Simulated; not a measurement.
# Geometry relaxation of Ti4Al2CN (part 1 of 3)

Ti4Al2CN (slab, 8 atoms in the cell), computed with DFT PBEsol, scalar-relativistic, plane waves, PAW, no spin polarisation.

The structure derives from a Materials Project entry. The input holds or restrains some coordinates. Forces given for the steps count only the free coordinates. It belongs to a series of runs on one base structure; here: N put at a top Al site. Figures and captions count atoms from 1; the log counts them from 0 in places.

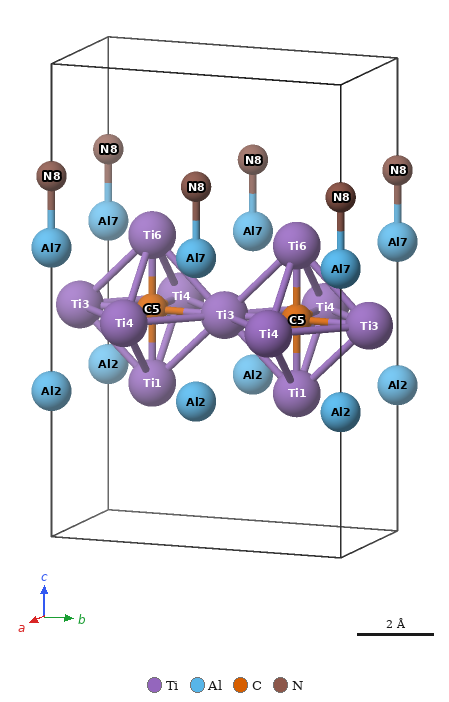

Fig. 1: The structure as given in the input (ball-and-stick view of the 1 × 2 repeat of the cell, with the vacuum cut short, seen slightly off an axis; atoms are numbered from 1 in the order of the input). An atom can appear more than once, as a periodic image.

## The input
```yaml
crystal:
  lattice:
    - [4.1408350556, 0.0, 0.0]
    - [0.0, 4.1408350556, 0.0]
    - [0.0, 0.0, 23.1408350556]
  atoms:
    - { symbol: Ti, position: [0.5, 0.5, 0.3673160446] }
    - { symbol: Al, position: [0.0, 0.0, 0.3673160446] }
    - { symbol: Ti, position: [0.5, 0.0, 0.452916529] }
    - { symbol: Ti, position: [0.0, 0.5, 0.452916529] }
    - { symbol: C, position: [0.5, 0.5, 0.4539212231] }
    - { symbol: Ti, position: [0.5, 0.5, 0.5405593374] }
    - { symbol: Al, position: [0.0, 0.0, 0.535432162] }
    - { symbol: "N", position: [0.0, 0.0, 0.6192081846] }
basis:
  ecutwfc: 420
kpoints:
  mp_grid: { grid: [7, 7, 1] }
hamiltonian:
  xc: pbesol
scf:
  occupations: { method: gaussian, width: 0.1 }
output:
  forces: true
  eigenvalues: true
  write_density: true
  write_potential: true
  elf: true
  volumetric_format: npy
relax:
  adjacent_minimum: "off"
  f_tol: 0.03
  max_steps: 70
  constraints: [{ sites: [0, 1] }]
efield:
  axis: 3
  dipole_correction: true
  ramp_width: 0.04
```

Run on 1 thread of Arm Neoverse V1, 24 GiB of memory available, shared host.

Run as:
```bash
dft run input.yaml --threads 1 --pin off --max-ram 2560MiB --backend cpu --events-out ev --progress --plain --runs-dir out
```

## Output
```
Engine: dft, aarch64-unknown-linux-gnu
Pseudopotentials: kind: paw
Pseudopotential: Ti, paw, valence charge 12, recommended cutoff 420 eV (normal), Ti.paw
Pseudopotential: Al, paw, valence charge 3, recommended cutoff 420 eV (normal), Al.paw
Pseudopotential: C, paw, valence charge 4, recommended cutoff 420 eV (normal), C.paw
Pseudopotential: N, paw, valence charge 5, recommended cutoff 420 eV (normal), N.paw
Functional definition: PBEsol
  exchange = pbesol_x
  correlation = pbesol_c
Crystal: 8 atoms, lattice volume = 396.785 Å³
Basis set: ecut = 420 eV, 7733 PW (Γ), exchange–correlation on 60×60×320 points (8 copies of the dense FFT grid, shifted against one another)
Bands: 40, of which v1, the nominal top of the filled ones, is band 32 counted from 1 (31 counted from 0)
Symmetry: 8 space group operations
Space group: P4mm (ITA 99), of the structure as read, at distance tolerance 7.3e-5 Å
k-points: 10 of 49
Non-local potential: Ti, projectors of the file, l = 0: 3, l = 1: 2, l = 2: 3, l = 3: 1
Non-local potential: Al, projectors of the file, l = 0: 2, l = 1: 2, l = 2: 1
Non-local potential: C, projectors of the file, l = 0: 2, l = 1: 2, l = 2: 1
Non-local potential: N, projectors of the file, l = 0: 2, l = 1: 2, l = 2: 1
PAW form: soft (Blöchl's): semilocal exchange-correlation on the pseudo side does not see the compensation charge
PAW frozen core: Ti, regenerated for the run's functional, and the local potential with it (the file was generated under x = pbe(κ = 0.804, μ = 0.2195149727645171), c = pbe(β = 0.06672455060314922))
PAW frozen core: Al, regenerated for the run's functional, and the local potential with it (the file was generated under x = pbe(κ = 0.804, μ = 0.2195149727645171), c = pbe(β = 0.06672455060314922))
PAW frozen core: C, regenerated for the run's functional, and the local potential with it (the file was generated under x = pbe(κ = 0.804, μ = 0.2195149727645171), c = pbe(β = 0.06672455060314922))
PAW frozen core: N, regenerated for the run's functional, and the local potential with it (the file was generated under x = pbe(κ = 0.804, μ = 0.2195149727645171), c = pbe(β = 0.06672455060314922))
PAW one-centre angular grid: Ti, 590 points (default); XC on 64 Gauss nodes
PAW one-centre angular grid: Al, 110 points (default); XC on 64 Gauss nodes
PAW one-centre angular grid: C, 110 points (default); XC on 64 Gauss nodes
PAW one-centre angular grid: N, 110 points (default); XC on 64 Gauss nodes
Initial density: superposition of atomic densities (neutral atoms: chi_scale 0, normalization atom), corrected by the library's trained network
Initial wavefunctions: pseudopotential atomic-orbital guess
Functional: x = pbesol(κ = 0.804, μ = 0.12345679012345678), c = pbesol(β = 0.046)
SCF iter   1: F=—  HF=-11567.145327 eV  |F-HF|=—  |Δ(HF+E_count)|=         —  Δρ=1.97e-2  dr2=6.98e0  ethr=1.77e-3  p=-0.358 e·Å  D=-1.63e-1 V/Å  ΔV_dip=3.78 eV  dr2_dipole=2.01e0  V_vac-E_F(+/−)=7.47/3.69 eV  ⟨swp⟩=8.6  Hψ=1921  notcnv=0
efield: sawtooth ramp at fractional position 0.9733 (placed from the atoms, in the widest stretch of the axis that holds none; the zero of the levels goes with the place), width 0.0400; the density the first Hamiltonian is built on has a dipole p = -0.358 e·Å; the dipole correction subtracts the counter field D = -1.63e-1 V/Å, which shifts the + side's vacuum level by +3.78 eV against the − side's; the planar-averaged density in the ramp window peaks in size at 1.6e-5 e/Å³
preconditioner: auto → LDOS  [metal: Δε(μ)=0.008 eV  Ē_g=4.448 eV  σ=0.100 eV  W_gap=0.05  n_scr=50 (ndim 8)  ℏωp=10.4 eV  f_vac=0.619  D(μ)=12.37/eV (n_scr^D=96)  β→1.0]
SCF iter   2: F=—  HF=-11566.983127 eV  |F-HF|=—  |Δ(HF+E_count)|=   1.62e-1  Δρ=8.98e-3  dr2=1.16e0  ethr=1.77e-3  p=-0.344 e·Å  D=-1.57e-1 V/Å  ΔV_dip=3.63 eV  dr2_dipole=1.97e-1  V_vac-E_F(+/−)=7.42/3.79 eV  ⟨swp⟩=2.0  Hψ=531  notcnv=0  defer=17
SCF iter   3: F=—  HF=-11566.980460 eV  |F-HF|=—  |Δ(HF+E_count)|=   2.67e-3  Δρ=3.35e-3  dr2=8.14e-2  ethr=1.77e-3  p=-0.346 e·Å  D=-1.58e-1 V/Å  ΔV_dip=3.65 eV  dr2_dipole=1.28e-3  V_vac-E_F(+/−)=7.45/3.81 eV  ⟨swp⟩=2.0  Hψ=440  notcnv=0  defer=17
SCF iter   4: F=—  HF=-11566.978959 eV  |F-HF|=—  |Δ(HF+E_count)|=   1.50e-3  Δρ=9.68e-4  dr2=1.04e-2  ethr=1.29e-4  p=-0.346 e·Å  D=-1.58e-1 V/Å  ΔV_dip=3.65 eV  dr2_dipole=5.18e-5  V_vac-E_F(+/−)=7.47/3.82 eV  ⟨swp⟩=2.0  Hψ=601  notcnv=0  defer=17
SCF iter   5: F=—  HF=-11566.980258 eV  |F-HF|=—  |Δ(HF+E_count)|=   1.30e-3  Δρ=5.50e-4  dr2=2.57e-3  ethr=1.65e-5  p=-0.347 e·Å  D=-1.58e-1 V/Å  ΔV_dip=3.66 eV  dr2_dipole=1.26e-4  V_vac-E_F(+/−)=7.47/3.81 eV  ⟨swp⟩=2.1  Hψ=517  notcnv=0  defer=17
SCF iter   6: F=—  HF=-11566.980175 eV  |F-HF|=—  |Δ(HF+E_count)|=   8.32e-5  Δρ=1.13e-4  dr2=1.04e-4  ethr=4.08e-6  p=-0.348 e·Å  D=-1.59e-1 V/Å  ΔV_dip=3.67 eV  dr2_dipole=2.81e-6  V_vac-E_F(+/−)=7.48/3.81 eV  ⟨swp⟩=2.0  Hψ=505  notcnv=0  defer=17
SCF iter   7: F=-11566.980178 eV  HF=-11566.980180 eV  |F-HF|=2.81e-6  |Δ(HF+E_count)|=   5.62e-6  Δρ=3.44e-5  dr2=8.37e-6  ethr=3.57e-8  p=-0.348 e·Å  D=-1.59e-1 V/Å  ΔV_dip=3.67 eV  dr2_dipole=2.25e-6  V_vac-E_F(+/−)=7.48/3.81 eV  ⟨swp⟩=22.5  Hψ=4238  notcnv=0
SCF 1 converged in 7 iterations: F = -11566.980178 eV  dr2 = 8.37e-6
  greatest PAW one-centre occupation: 0.999 electrons in one spin orbital (limit 2), on the Ti atom at site 3 (counted from 0), in its partial waves of l = 0
relax step   1: F+E_penalty+E_count = -11566.98017754 eV  Δ(F+E_penalty+E_count) = +0.000e0 eV  max|allowed force component| = 2.534e0 eV/Å  Δτ_max = 0.0000 Å  (7 SCF iters, dr2 threshold 2.25e-5 eV, accepted)
Initial density: handed on by an earlier stage of this run
Initial wavefunctions: those handed on with the density
SCF iter   1: F=—  HF=-11567.439284 eV  |F-HF|=—  |Δ(HF+E_count)|=         —  Δρ=1.67e-2  dr2=2.30e0  ethr=3.10e-3  p=-0.348 e·Å  D=-1.59e-1 V/Å  ΔV_dip=3.67 eV  dr2_dipole=3.42e-1  V_vac-E_F(+/−)=7.51/3.84 eV  ⟨swp⟩=3.8  Hψ=928  notcnv=0  defer=14
efield: sawtooth ramp at fractional position 0.9733 (handed on by an earlier solve), width 0.0400; the density the first Hamiltonian is built on has a dipole p = -0.348 e·Å; the dipole correction subtracts the counter field D = -1.59e-1 V/Å, which shifts the + side's vacuum level by +3.67 eV against the − side's; the planar-averaged density in the ramp window peaks in size at 2.1e-6 e/Å³
preconditioner: auto → LDOS  [metal: Δε(μ)=0.035 eV  Ē_g=4.497 eV  σ=0.100 eV  W_gap=0.19  n_scr=50 (ndim 8)  ℏωp=10.4 eV  f_vac=0.617  D(μ)=12.08/eV (n_scr^D=96)  β→1.0]
SCF iter   2: F=—  HF=-11567.302476 eV  |F-HF|=—  |Δ(HF+E_count)|=   1.37e-1  Δρ=5.21e-3  dr2=1.28e-1  ethr=3.10e-3  p=-0.338 e·Å  D=-1.54e-1 V/Å  ΔV_dip=3.57 eV  dr2_dipole=1.09e-2  V_vac-E_F(+/−)=7.37/3.80 eV  ⟨swp⟩=2.1  Hψ=531  notcnv=0  defer=17
SCF iter   3: F=—  HF=-11567.312615 eV  |F-HF|=—  |Δ(HF+E_count)|=   1.01e-2  Δρ=3.47e-3  dr2=8.71e-2  ethr=2.04e-4  p=-0.332 e·Å  D=-1.51e-1 V/Å  ΔV_dip=3.50 eV  dr2_dipole=1.65e-3  V_vac-E_F(+/−)=7.31/3.80 eV  ⟨swp⟩=2.3  Hψ=610  notcnv=0  defer=17
SCF iter   4: F=—  HF=-11567.306625 eV  |F-HF|=—  |Δ(HF+E_count)|=   5.99e-3  Δρ=1.11e-3  dr2=9.99e-3  ethr=1.38e-4  p=-0.327 e·Å  D=-1.49e-1 V/Å  ΔV_dip=3.46 eV  dr2_dipole=9.07e-5  V_vac-E_F(+/−)=7.26/3.81 eV  ⟨swp⟩=2.0  Hψ=503  notcnv=0  defer=17
SCF iter   5: F=—  HF=-11567.307508 eV  |F-HF|=—  |Δ(HF+E_count)|=   8.83e-4  Δρ=3.70e-4  dr2=7.81e-4  ethr=1.59e-5  p=-0.322 e·Å  D=-1.47e-1 V/Å  ΔV_dip=3.40 eV  dr2_dipole=5.58e-7  V_vac-E_F(+/−)=7.22/3.81 eV  ⟨swp⟩=2.0  Hψ=523  notcnv=0  defer=17
SCF iter   6: F=—  HF=-11567.307513 eV  |F-HF|=—  |Δ(HF+E_count)|=   4.91e-6  Δρ=1.56e-4  dr2=1.44e-4  ethr=1.24e-6  p=-0.322 e·Å  D=-1.47e-1 V/Å  ΔV_dip=3.39 eV  dr2_dipole=2.87e-7  V_vac-E_F(+/−)=7.21/3.81 eV  ⟨swp⟩=2.3  Hψ=583  notcnv=0  defer=17
SCF iter   7: F=-11567.307526 eV  HF=-11567.307538 eV  |F-HF|=1.25e-5  |Δ(HF+E_count)|=   2.53e-5  Δρ=5.66e-5  dr2=2.75e-5  ethr=1.59e-7  p=-0.321 e·Å  D=-1.46e-1 V/Å  ΔV_dip=3.39 eV  dr2_dipole=9.06e-7  V_vac-E_F(+/−)=7.21/3.82 eV  ⟨swp⟩=23.7  Hψ=4430  notcnv=0
SCF 2 converged in 7 iterations: F = -11567.307526 eV  dr2 = 2.75e-5
relax step   2: F+E_penalty+E_count = -11567.30752601 eV  Δ(F+E_penalty+E_count) = -3.273e-1 eV  max|allowed force component| = 1.588e0 eV/Å  Δτ_max = 0.1947 Å  (7 SCF iters, dr2 threshold 1.00e-4 eV, accepted)
SCF iter   1: F=—  HF=-11567.563143 eV  |F-HF|=—  |Δ(HF+E_count)|=         —  Δρ=1.71e-2  dr2=2.71e0  ethr=3.10e-3  p=-0.321 e·Å  D=-1.46e-1 V/Å  ΔV_dip=3.39 eV  dr2_dipole=3.84e-1  V_vac-E_F(+/−)=7.23/3.84 eV  ⟨swp⟩=3.0  Hψ=863  notcnv=0  defer=17
efield: sawtooth ramp at fractional position 0.9733 (handed on by an earlier solve), width 0.0400; the density the first Hamiltonian is built on has a dipole p = -0.321 e·Å; the dipole correction subtracts the counter field D = -1.46e-1 V/Å, which shifts the + side's vacuum level by +3.39 eV against the − side's; the planar-averaged density in the ramp window peaks in size at 1.5e-6 e/Å³
preconditioner: auto → LDOS  [metal: Δε(μ)=0.036 eV  Ē_g=4.534 eV  σ=0.100 eV  W_gap=0.20  n_scr=50 (ndim 8)  ℏωp=10.4 eV  f_vac=0.620  D(μ)=13.65/eV (n_scr^D=114)  β→1.0]
SCF iter   2: F=—  HF=-11567.405552 eV  |F-HF|=—  |Δ(HF+E_count)|=   1.58e-1  Δρ=6.42e-3  dr2=2.05e-1  ethr=3.10e-3  p=-0.306 e·Å  D=-1.39e-1 V/Å  ΔV_dip=3.23 eV  dr2_dipole=1.08e-2  V_vac-E_F(+/−)=7.02/3.79 eV  ⟨swp⟩=2.0  Hψ=518  notcnv=0  defer=14
SCF iter   3: F=—  HF=-11567.410439 eV  |F-HF|=—  |Δ(HF+E_count)|=   4.89e-3  Δρ=4.59e-3  dr2=1.94e-1  ethr=3.26e-4  p=-0.299 e·Å  D=-1.36e-1 V/Å  ΔV_dip=3.16 eV  dr2_dipole=1.31e-2  V_vac-E_F(+/−)=6.96/3.80 eV  ⟨swp⟩=2.0  Hψ=605  notcnv=0  defer=14
SCF iter   4: F=—  HF=-11567.401218 eV  |F-HF|=—  |Δ(HF+E_count)|=   9.22e-3  Δρ=1.52e-3  dr2=1.88e-2  ethr=3.09e-4  p=-0.292 e·Å  D=-1.33e-1 V/Å  ΔV_dip=3.08 eV  dr2_dipole=1.05e-4  V_vac-E_F(+/−)=6.88/3.80 eV  ⟨swp⟩=1.2  Hψ=403  notcnv=0  defer=14
SCF iter   5: F=—  HF=-11567.401674 eV  |F-HF|=—  |Δ(HF+E_count)|=   4.57e-4  Δρ=4.67e-4  dr2=1.44e-3  ethr=2.99e-5  p=-0.288 e·Å  D=-1.31e-1 V/Å  ΔV_dip=3.04 eV  dr2_dipole=2.09e-5  V_vac-E_F(+/−)=6.85/3.81 eV  ⟨swp⟩=2.0  Hψ=525  notcnv=0  defer=14
SCF iter   6: F=—  HF=-11567.401834 eV  |F-HF|=—  |Δ(HF+E_count)|=   1.60e-4  Δρ=2.31e-4  dr2=3.30e-4  ethr=2.29e-6  p=-0.288 e·Å  D=-1.31e-1 V/Å  ΔV_dip=3.03 eV  dr2_dipole=2.29e-6  V_vac-E_F(+/−)=6.85/3.82 eV  ⟨swp⟩=2.1  Hψ=553  notcnv=0  defer=14
SCF iter   7: F=—  HF=-11567.401894 eV  |F-HF|=—  |Δ(HF+E_count)|=   5.95e-5  Δρ=1.08e-4  dr2=7.55e-5  ethr=1.59e-7  p=-0.288 e·Å  D=-1.31e-1 V/Å  ΔV_dip=3.04 eV  dr2_dipole=6.78e-6  V_vac-E_F(+/−)=6.86/3.82 eV  ⟨swp⟩=23.4  Hψ=4652  notcnv=0
SCF iter   8: F=-11567.401888 eV  HF=-11567.401895 eV  |F-HF|=6.64e-6  |Δ(HF+E_count)|=   1.05e-6  Δρ=3.11e-5  dr2=8.32e-6  ethr=1.20e-7  p=-0.288 e·Å  D=-1.31e-1 V/Å  ΔV_dip=3.04 eV  dr2_dipole=2.06e-6  V_vac-E_F(+/−)=6.86/3.82 eV  ⟨swp⟩=17.8  Hψ=4361  notcnv=0
SCF 3 converged in 8 iterations: F = -11567.401888 eV  dr2 = 8.32e-6
relax step   3: F+E_penalty+E_count = -11567.40188838 eV  Δ(F+E_penalty+E_count) = -9.436e-2 eV  max|allowed force component| = 1.024e0 eV/Å  Δτ_max = 0.1553 Å  (8 SCF iters, dr2 threshold 1.00e-4 eV, accepted)
```

Cost: the PBEsol relaxation behind this (8 atoms in its input) took 2.7 min of wall time on one thread of Arm Neoverse V1. The machine was shared, so the time is rough. The program was a development build.
